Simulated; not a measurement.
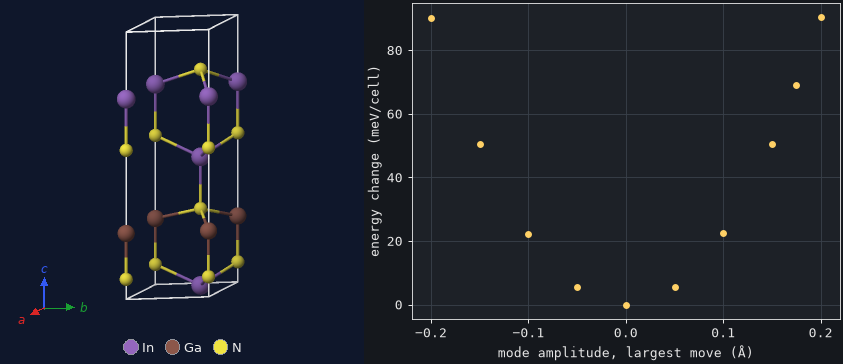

The figure shows the energy change against mode amplitude for In₃GaN₄, space group P3m1 (No. 156). The cell is drawn beside the plot.

The given structure:
```
CELL_PARAMETERS angstrom
3.44675 0.00000 0.00000
-1.72337 2.98497 0.00000
0.00000 0.00000 11.23484
ATOMIC_POSITIONS crystal
In 0.00000 0.00000 0.74934
In 0.33333 0.66667 0.00865
In 0.33333 0.66667 0.48983
Ga 0.00000 0.00000 0.24688
N 0.00000 0.00000 0.07510
N 0.00000 0.00000 0.55781
N 0.33333 0.66667 0.29610
N 0.33333 0.66667 0.81709
```

Displacement pattern for amplitude 1 (x, y, z for each atom, in the order of the cell):
```
atom     x      y     z
 In1  0.00  -0.58  0.00
 In2  0.00   1.00  0.00
 In3  0.00  -0.85  0.00
 Ga4  0.00   0.67  0.00
  N5  0.00   0.93  0.00
  N6  0.00  -0.81  0.00
  N7  0.00   0.56  0.00
  N8  0.00  -0.51  0.00
```

How it was computed, with an electronic-structure code: a normal mode of the cell frozen into a crystal at growing amplitude, by plane-wave density functional theory with PAW datasets, free energies less that of the undisturbed cell, pressure positive in compression; scalar-relativistic. Level: PBEsol, no spin polarisation.

wave cutoff 420 eV; k mesh 12×12×4; occupations Gaussian; smearing width 0.15 eV; k shift (0, 0, 0) (mesh steps); start relaxed.

From this curve and the settings, what does the calculation give for the force along the mode and pressure at the same points?

The force along the mode falls from 0.91 eV/Å at mode amplitude −0.200 Å to −0.92 eV/Å at 0.200 Å, and changes sign near 0.000 Å. The pressure goes from −0.285 GPa at mode amplitude −0.200 Å to −0.284 GPa at 0.200 Å, not monotonically, with a high of −0.001 GPa at 0.000 Å.

```
mode amplitude, largest move (Å)  force along the mode (eV/Å)  pressure (GPa)
                          -0.200                         0.91          -0.285
                          -0.150                         0.68          -0.165
                          -0.100                         0.45          -0.075
                          -0.050                         0.22          -0.020
                           0.000                         0.00          -0.001
                           0.050                        -0.22          -0.020
                           0.100                        -0.45          -0.075
                           0.150                        -0.68          -0.165
                           0.175                        -0.80          -0.221
                           0.200                        -0.92          -0.284
```

Run times: 10 of the runs behind this (PBEsol single point; inputs of 8 atoms) took 23 to 56 s of wall time each (median 42 s), on 2 threads of Arm Neoverse V1. Launch command: `dft run input.yaml --threads 2 --pin off --max-ram 5120MiB --backend cpu --events-out ev --progress --plain --runs-dir out`. The hosts were shared, so the times are rough. The program was a development build.
